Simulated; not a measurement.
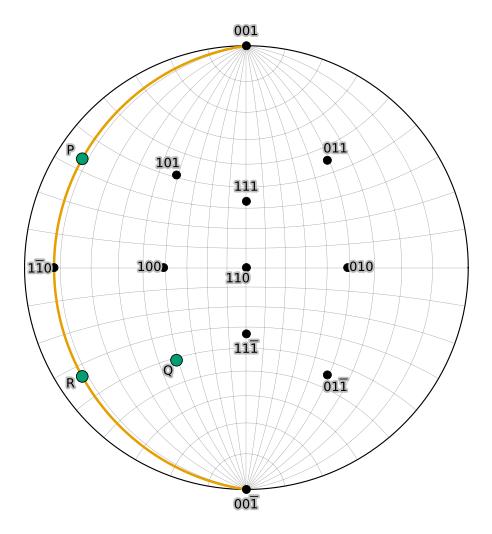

Crystal: LiHO, the input geometry of an electronic-structure calculation (not necessarily at equilibrium). Stereographic projection of plane normals (upper hemisphere) centred on (1 1 0). Symmetry computed with spglib at a tolerance of 0.002 Å; standard conventional cell.

a = 4.279 Å, b = 4.936 Å, c = 4.928 Å, α = 90.00°, β = 90.00°, γ = 90.00°.

**Index the poles marked P, Q, R.**

P is (1 −1 1), 83.2° from the centre; Q is (1 0 −1), 55.2° from the centre; R is (1 −1 −1), 83.2° from the centre.

**Which zone does the coloured great circle trace?**

The zone [1 1 0]: its poles satisfy h + k = 0.

**What is the angle between the normals of (1 −1 −1) and (1 0 0), and what are their d_hkl = 1/|g|?**

50.8°; d = 2.703 Å and 4.279 Å.

Run time: the PBE+D3(BJ) single point behind this (18 atoms in its input) took 0.85 s on 4 threads (processor not recorded). The program was a development build.
